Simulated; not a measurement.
FeCo3

```
Fe Co
1.0
     2.54472    0.00000    0.00000
     0.00000    2.45867    0.00000
     0.00000    0.00000    7.02384
Fe Co
1 3
Direct
  0.94875 0.00000 0.00000
  0.51378 0.50000 0.74338
  0.03392 0.00000 0.50000
  0.50086 0.50000 0.25662
```

Space group Pm; a point of a scan over the structure, not its minimum; a structure from a database of computed crystals, not necessarily the ambient phase; changed on purpose from its base cell (mode 4 frozen in at -0.126 Å, normal strain along x +0.0350); not relaxed (largest force 0.6 eV/Å); computed pressure about −6 GPa in this cell; the SCF solution may not be the lowest one; PAW files of the earlier set (soft_1); spin-polarised.

Level of theory: DFT PBEsol, scalar-relativistic, plane waves, PAW.

The density is the valence pseudo-density of a PAW calculation; it isn't the true density close to the nuclei.

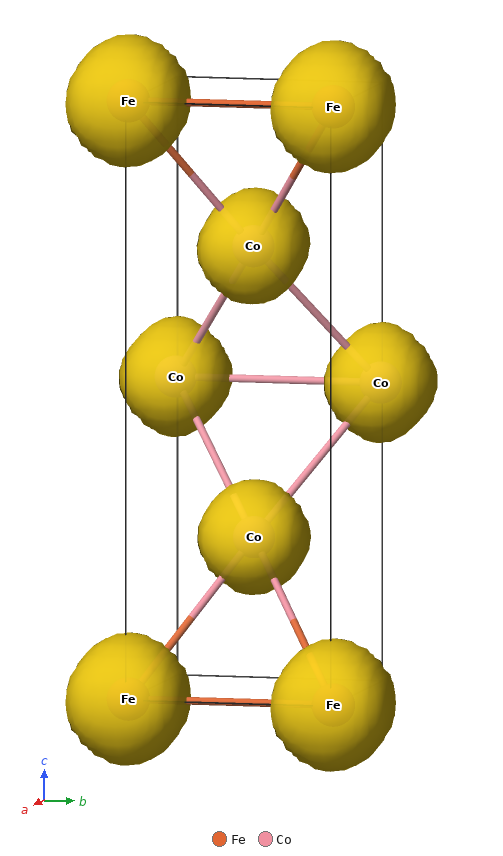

Figure 1. Isosurfaces of the magnetisation density (up minus down) at +0.3 (yellow) and −0.3 e/Å³ (cyan), seen slightly off an axis. Sticks mark near contacts.

Describe the spin distribution.

The largest spin moments sit on Fe: +2.5 μB; Co: +1.7 μB (×3) in one cell of 4 atoms: parallel moments (a ferromagnetic arrangement) in this solution. The cell of the calculation (4 atoms) carries 7.4 μB of net spin moment. Only one sign reaches the isovalue.

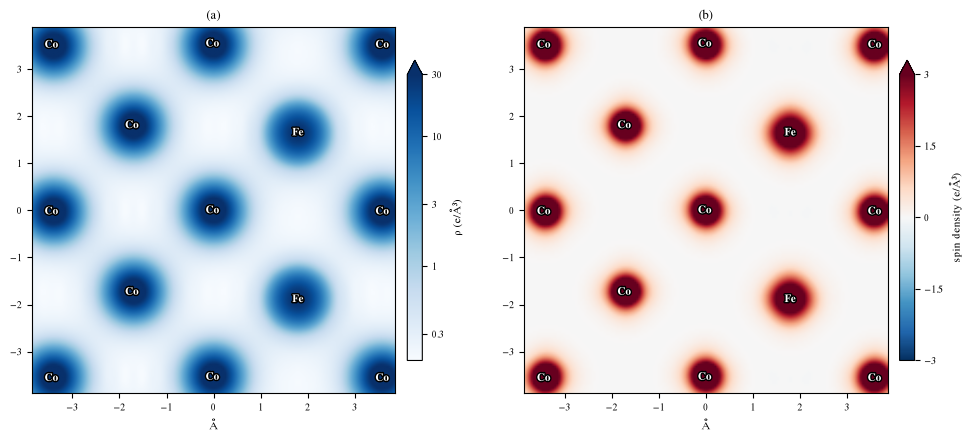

Figure 2. (a) valence pseudo-density; (b) spin density (up minus down) on the (11̄0) plane of the conventional cell.

Describe what can be read from this map.

- The section cuts through Fe and Co sites.
- Co–Co (2.42 Å): ρ is about 0.38 e/Å³ halfway.
- Fe–Co (2.45 Å): ρ is about 0.37 e/Å³ halfway.
- Co–Co (2.49 Å): ρ is about 0.34 e/Å³ halfway.
- Co–Co (2.50 Å): ρ is about 0.33 e/Å³ halfway.
- Between the atoms the lowest density in this plane is 0.19 e/Å³.

Time and hardware: the PBEsol single point behind this (4 atoms in its input) took 2.6 min on 4 threads of Arm Neoverse V2, with a peak memory of 2.5 GiB. Launch command: `dft run input.yaml --threads 4 --pin off --max-ram 8192MiB --backend cpu --events-out ev --progress --plain --runs-dir out`. The host was shared with other jobs. The program was a development build.
